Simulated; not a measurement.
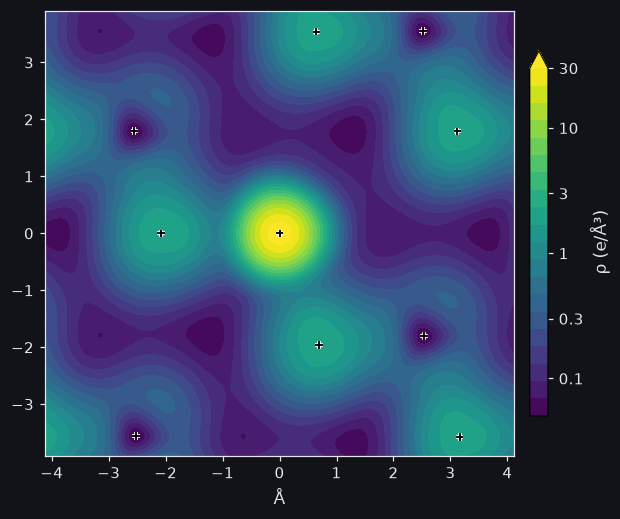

The valence charge density (pseudo) on a plane through atoms (crosses mark nuclei in the plane).

All numbers below come from an electronic-structure code, DFT PBEsol, scalar-relativistic, plane waves, PAW.

Candidates:
A. GdGa₁₅As₁₆ (cell with a defect), a = 9.80 Å, b = 9.80 Å, c = 9.80 Å, α = 109.47°, β = 109.47°, γ = 109.47°. Spin-polarised.
B. HfSi₁₅C₁₆ (cell with a defect), a = 7.55 Å, b = 7.55 Å, c = 7.55 Å, α = 109.47°, β = 109.47°, γ = 109.47°. 
C. LuGa₁₅P₁₆ (cell with a defect), a = 9.42 Å, b = 9.42 Å, c = 9.42 Å, α = 109.47°, β = 109.47°, γ = 109.47°. 

> Which candidate gave the map?

Candidate B: HfSi₁₅C₁₆ on the (001) plane of the calculation cell, which holds Hf, Si and C. Si–C (1.85 Å): ρ at the midpoint is about 0.9 e/Å³. Hf–C (2.08 Å): the density is about 0.93 e/Å³ at the midpoint.

Run times: 3 timed runs behind this (PBEsol relaxation; inputs of 32 atoms) needed 9.5 s to 2.6 min of wall time each, on 8 threads of Arm Neoverse V1. The hosts were shared, so the times are rough. The program was a development build.
